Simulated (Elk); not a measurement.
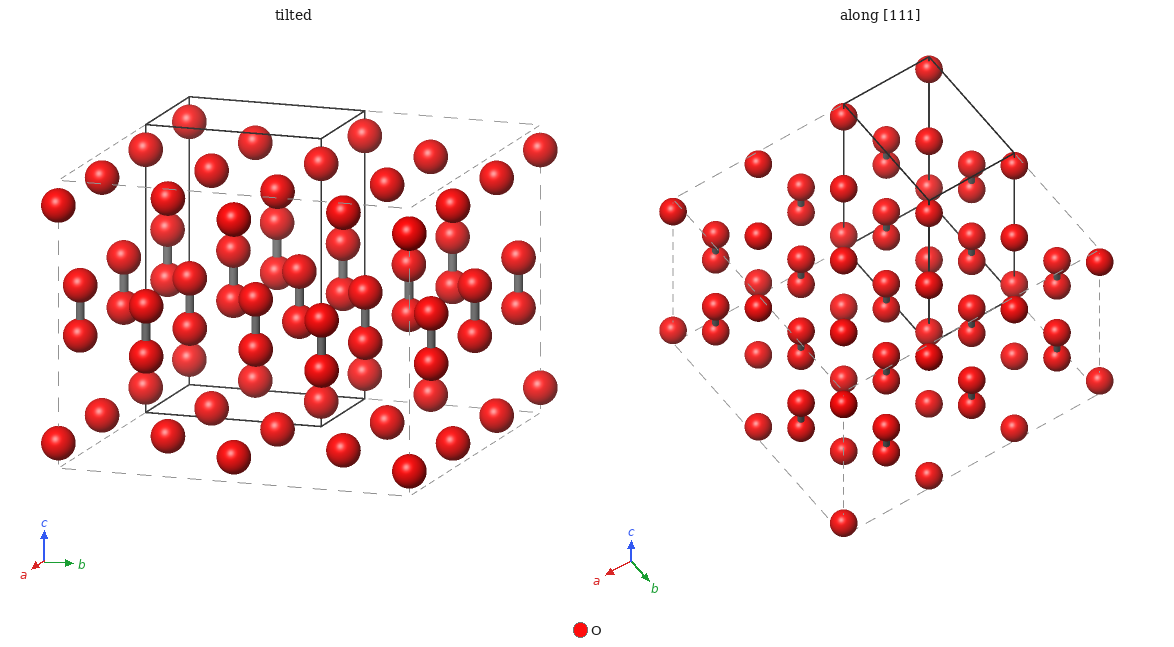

The crystal in a ball-and-stick representation, seen slightly off an axis and along [111]. A 3×2×1 array of cells is drawn; the conventional unit cell has the solid edges.

Characterise what is shown.

- The element is oxygen.
- Its lattice is face-centred orthorhombic, its space group Fmmm (No. 69).
- The cell holds eight atoms.
- Around each O lies one O.
- The bonds build separate O2 groups.

The model was built from a structure as deposited in the Crystallography Open Database. Earlier steps of the study may have refined or changed the cell and positions. It was set up as input for a calculation with Elk.

The Elk run behind this (2 atoms in its input) was stopped at its time limit after 21 min of wall time on one thread of Arm Neoverse N1. The command was `OMP_NUM_THREADS=1 elk`. The host was shared with other jobs, which can slow a run.
